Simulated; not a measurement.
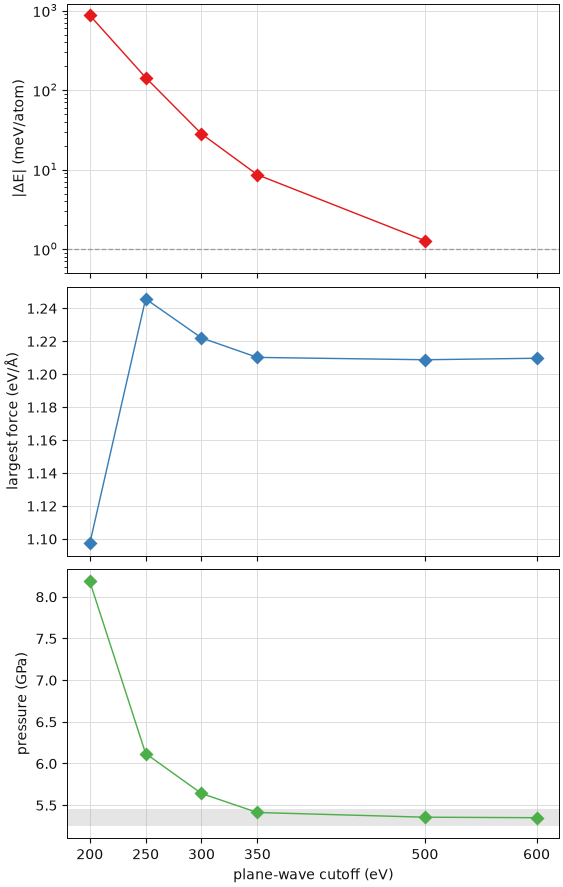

Convergence test: the plane-wave cutoff (density cutoff scaled with it) is varied and all else is held.
ZrS (P1, 2 atoms in the cell); DFT r2SCAN, scalar-relativistic, plane waves, PAW; 10×10×10 k-mesh, Gaussian smearing of 0.1 eV.
ΔE is the free energy less its value at the largest setting, 600 eV.
Dashed lines or grey bands mark the tolerance: 1 meV/atom and 0.1 GPa.
The pressure holds the program's Pulay correction for the finite basis; without it, low cutoffs would be much further off.
The atoms sit off their equilibrium sites.

Question: What is enough for the free energy to 1 meV/atom?

Answer: The free energy at the last setting but one, 500 eV, is still more than 1 meV/atom from the largest setting's value, so the scan doesn't show it converged. It is off by 870 meV/atom at 200 eV, 28 meV/atom at 300 eV and 1.3 meV/atom at 500 eV (always above it). The smaller bases give higher energies, which fall towards the limit as the basis grows.

Question: And the largest force, to 0.005 eV/Å?

Answer: The largest force is within 0.005 eV/Å of the largest setting's value from 350 eV on. It is 1.097 eV/Å at 200 eV, 1.246 eV/Å at 250 eV, 1.222 eV/Å at 300 eV and 1.210 eV/Å at 600 eV.

Question: How does the pressure behave (tolerance 0.1 GPa)?

Answer: The pressure is within 0.1 GPa of the largest setting's value from 350 eV on. It is 8.2 GPa at 200 eV, 6.1 GPa at 250 eV, 5.6 GPa at 300 eV and 5.3 GPa at 600 eV.

Timing: 6 timed runs behind this (r2SCAN single point; inputs of 2 atoms) took 12 to 41 s of wall time each (median 18 s), on one thread of Intel Xeon Platinum 8559C (Emerald Rapids). Launch command: `dft run input.yaml --threads 1 --pin off --max-ram 2560MiB --backend cpu --events-out ev --progress --plain --runs-dir out`. The hosts were shared, and the program was a development build.
